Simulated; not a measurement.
# What a change does: single-point calculation on MgO

System: MgO (P3m1, 2 atoms in the cell).
Method of run 1: DFT PBEsol, scalar-relativistic, plane waves, PAW, no spin polarisation.

The structure derives from a Materials Project entry. Text and figures count atoms from 1; the logs count them from 0 in places.

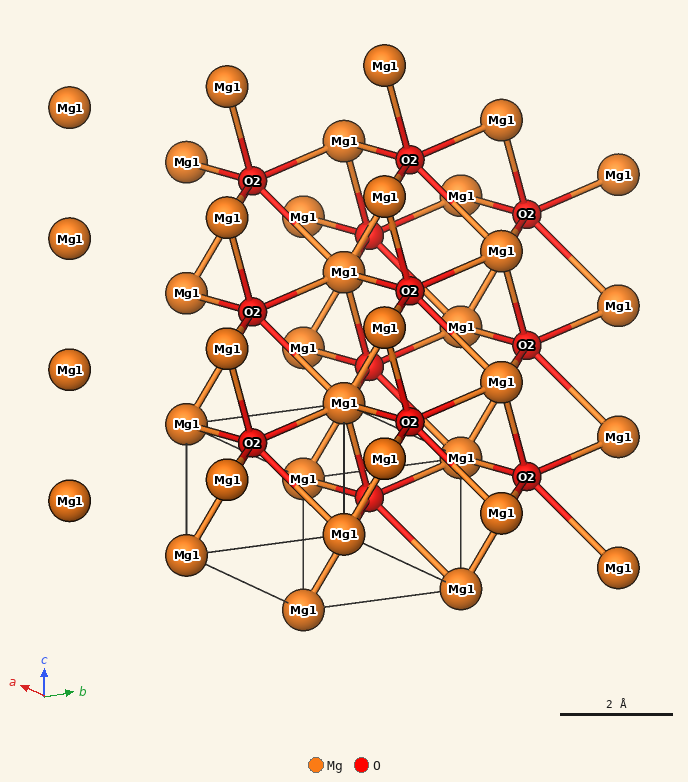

**Figure 1.** The input geometry (ball-and-stick view of the cell of the calculation, repeated 2 × 2 × 3, seen at an oblique angle; atoms are numbered from 1 in the order of the input). Near neighbours in the crystal (not all of them lie inside the picture): Mg has 6 O at 1.99 to 2.36 Å; O has 6 Mg at 1.99 to 2.36 Å.

## Input file, run 1
```yaml
crystal:
  lattice:
    - [2.9380209034, 0.0, 0.0]
    - [-1.4690104517, 2.5444007392, 0.0]
    - [0.0, 0.0, 2.67968]
  atoms:
    - { symbol: Mg, position: [0.0, 0.0, 0.0] }
    - { symbol: O, position: [0.3333333333, 0.6666666667, 0.6119536661] }
basis:
  ecutwfc: 420
kpoints:
  mp_grid: { grid: [9, 9, 8] }
hamiltonian:
  xc: pbesol
scf:
  occupations: { method: gaussian, width: 0.05 }
output:
  forces: true
  stress: true
  eigenvalues: true
```

Launched with:
```bash
dft run input.yaml --threads 1 --pin off --max-ram 1228MiB --backend cpu --events-out ev --progress --plain --runs-dir out
```

Hardware: 1 thread of an Arm (aarch64) CPU, shared host.

## Output, shortened to warnings, some set-up lines, iterations and results (run 1)
```
Basis set: ecut = 420 eV, 393 PW (Γ), exchange–correlation on 40×40×36 points (8 copies of the dense FFT grid, shifted against one another)
Symmetry: 6 space group operations
k-points: 81 of 648 (time reversal used)
Initial density: superposition of atomic densities (neutral atoms: chi_scale 0, normalization atom), corrected by the library's trained network
[...]
SCF iter   1: F=—  HF=-2475.037095 eV  |F-HF|=—  |Δ(HF+E_count)|=         —  Δρ=1.56e-2  dr2=4.05e-2  ethr=1.77e-3  ⟨swp⟩=5.5  Hψ=5763  notcnv=0
SCF iter   2: F=—  HF=-2475.026616 eV  |F-HF|=—  |Δ(HF+E_count)|=   1.05e-2  Δρ=4.36e-3  dr2=3.96e-3  ethr=2.53e-4  ⟨swp⟩=2.0  Hψ=1937  notcnv=0
SCF iter   3: F=—  HF=-2475.025617 eV  |F-HF|=—  |Δ(HF+E_count)|=   9.99e-4  Δρ=6.56e-4  dr2=5.53e-5  ethr=2.47e-5  ⟨swp⟩=2.1  Hψ=1263  notcnv=0
SCF iter   4: F=—  HF=-2475.025602 eV  |F-HF|=—  |Δ(HF+E_count)|=   1.48e-5  Δρ=4.01e-5  dr2=2.22e-7  ethr=3.46e-7  ⟨swp⟩=2.1  Hψ=1228  notcnv=0
SCF iter   5: F=-2475.025602 eV  HF=-2475.025602 eV  |F-HF|=4.59e-9  |Δ(HF+E_count)|=  8.19e-10  Δρ=6.38e-6  dr2=2.83e-9  ethr=1.38e-9  ⟨swp⟩=2.2  Hψ=1478  notcnv=0
SCF iter   6: F=-2475.025602 eV  HF=-2475.025602 eV  |F-HF|=7.78e-11  |Δ(HF+E_count)|=   4.98e-9  Δρ=1.18e-6  dr2=1.16e-10  ethr=1.77e-11  ⟨swp⟩=2.0  Hψ=3016  notcnv=0
SCF 1 converged in 6 iterations: F = -2475.025602 eV  dr2 = 1.16e-10
SCF converged after 6 iterations
Free energy (F): -2475.025602 eV
Harris-Foulkes:  -2475.025602 eV  (|F-HF|=7.78e-11)
Internal energy: -2475.025602 eV  (E = F + TS)
E sigma→0 (E₀):  -2475.025602 eV
Fermi energy:    9.261130 eV
--- Per-component energies (eV) ---
  E_band       = -305.381817
  E_kinetic    = 254.479188
  E_local      = -1679.526131  (includes V_loc(G=0)·N_el)
  E_nonlocal   = 143.964109
  E_hartree    = 585.182544
  E_xc         = -103.647096
  E_vxc        = -133.530404  (∫ρ·V_xc dr)
  E_paw        = -432.987503  (= ΣΔE_a)
  E_vpaw       = -61.136174  (= ΣTr[D̂ρ^β])
  E_aug_tail   = 0.002456  (compensation charges beyond the density's cutoff)
  E_ewald      = -1242.587319
  E_core_change = 0.094150  (= ΣΔE_core)
  E_smearing   = -0.000000  (= −TS)
  E_closure    = -0.000000  (closes the sum)
  Σ components = -2475.025602   (vs F -2475.025602, Δ=0.00e0)
--- Forces (eV/Å), atoms counted from 1 ---
  atom   1  Mg     0.00000000    -0.00000000     1.06329665
  atom   2  O     -0.00000000     0.00000000    -1.06329788
  max |Σ_I F_I| component: 1.23e-6 eV/Å
--- Stress (GPa, compression-positive) ---
        3.248474      -0.000000       0.000000
       -0.000000       3.248474      -0.000000
        0.000000      -0.000000       4.597805
  P = ⅓ Tr σ = 3.6983 GPa (36.983 kbar)
```

Run 2 used a changed input.

## The two runs side by side

```tsv
quantity	run 1	run 2
outcome	converged	converged
free energy per atom (eV)	−1237.5128	−1237.5715
gap on the mesh (eV)	2.81	2.89
pressure (GPa)	3.70	−1.94
largest force (eV/Å)	1.063	0.510
SCF iterations	6	6
irreducible k-points	81	81
plane waves at Γ	393	393
wall time (shared host)	1.9 s	1.8 s
```

What was changed in the input?

The change (lines with − go, lines with + come):
```diff
-    - { symbol: O, position: [0.3333333333, 0.6666666667, 0.6119536661] }
+    - { symbol: O, position: [0.3333333333, 0.6666666667, 0.5559768331] }
```

With the same functional and potentials, run 2 lies 58.7 meV per atom lower. The gap on the mesh goes from 2.81 to 2.89 eV. The pressure goes from 3.70 to −1.94 GPa. The largest force goes from 1.063 to 0.510 eV/Å. The number of SCF iterations is the same.

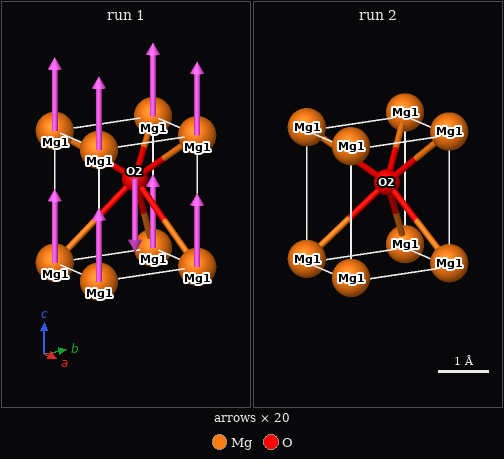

**Figure 2.** The two input geometries at one scale (ball-and-stick view of the cell of the calculation, seen slightly off an axis). The pink arrows on the first give the shifts of the atoms relative to the cell, magnified 20 times. The largest moves, 0.075 Å, are those of Mg1 and O2. By element the largest moves are Mg 0.075 Å, O 0.075 Å. The lattice vectors keep their values. Among the contacts that change: Mg1–O2 2.359 → 2.258 Å.

## Output, shortened to warnings, some set-up lines, iterations and results (run 2)
```
Basis set: ecut = 420 eV, 393 PW (Γ), exchange–correlation on 40×40×36 points (8 copies of the dense FFT grid, shifted against one another)
Symmetry: 6 space group operations
k-points: 81 of 648 (time reversal used)
Initial density: superposition of atomic densities (neutral atoms: chi_scale 0, normalization atom), corrected by the library's trained network
[...]
SCF iter   1: F=—  HF=-2475.154432 eV  |F-HF|=—  |Δ(HF+E_count)|=         —  Δρ=1.55e-2  dr2=4.05e-2  ethr=1.77e-3  ⟨swp⟩=5.6  Hψ=5762  notcnv=0
SCF iter   2: F=—  HF=-2475.143993 eV  |F-HF|=—  |Δ(HF+E_count)|=   1.04e-2  Δρ=4.45e-3  dr2=4.19e-3  ethr=2.53e-4  ⟨swp⟩=2.0  Hψ=1928  notcnv=0
SCF iter   3: F=—  HF=-2475.142936 eV  |F-HF|=—  |Δ(HF+E_count)|=   1.06e-3  Δρ=6.66e-4  dr2=5.78e-5  ethr=2.62e-5  ⟨swp⟩=2.1  Hψ=1291  notcnv=0
SCF iter   4: F=—  HF=-2475.142924 eV  |F-HF|=—  |Δ(HF+E_count)|=   1.21e-5  Δρ=5.00e-5  dr2=3.41e-7  ethr=3.62e-7  ⟨swp⟩=2.0  Hψ=1209  notcnv=0
SCF iter   5: F=-2475.142924 eV  HF=-2475.142924 eV  |F-HF|=3.74e-9  |Δ(HF+E_count)|=   3.99e-8  Δρ=6.34e-6  dr2=2.69e-9  ethr=2.13e-9  ⟨swp⟩=2.1  Hψ=1313  notcnv=0
SCF iter   6: F=-2475.142924 eV  HF=-2475.142924 eV  |F-HF|=9.55e-11  |Δ(HF+E_count)|=   4.50e-9  Δρ=1.24e-6  dr2=1.27e-10  ethr=1.68e-11  ⟨swp⟩=2.0  Hψ=3029  notcnv=0
SCF 1 converged in 6 iterations: F = -2475.142924 eV  dr2 = 1.27e-10
SCF converged after 6 iterations
Free energy (F): -2475.142924 eV
Harris-Foulkes:  -2475.142924 eV  (|F-HF|=9.55e-11)
Internal energy: -2475.142924 eV  (E = F + TS)
E sigma→0 (E₀):  -2475.142924 eV
Fermi energy:    9.262183 eV
--- Per-component energies (eV) ---
  E_band       = -305.706779
  E_kinetic    = 253.751501
  E_local      = -1663.675672  (includes V_loc(G=0)·N_el)
  E_nonlocal   = 143.824538
  E_hartree    = 577.570980
  E_xc         = -103.457951
  E_vxc        = -133.280545  (∫ρ·V_xc dr)
  E_paw        = -433.092816  (= ΣΔE_a)
  E_vpaw       = -61.471032  (= ΣTr[D̂ρ^β])
  E_aug_tail   = 0.002450  (compensation charges beyond the density's cutoff)
  E_ewald      = -1250.160105
  E_core_change = 0.094150  (= ΣΔE_core)
  E_smearing   = -0.000000  (= −TS)
  E_closure    = -0.000000  (closes the sum)
  Σ components = -2475.142924   (vs F -2475.142924, Δ=0.00e0)
--- Forces (eV/Å), atoms counted from 1 ---
  atom   1  Mg     0.00000000    -0.00000000     0.50999725
  atom   2  O     -0.00000000     0.00000000    -0.50999838
  max |Σ_I F_I| component: 1.13e-6 eV/Å
--- Stress (GPa, compression-positive) ---
       -2.068222       0.000000      -0.000000
        0.000000      -2.068222      -0.000000
       -0.000000      -0.000000      -1.685723
  P = ⅓ Tr σ = -1.9407 GPa (-19.407 kbar)
```
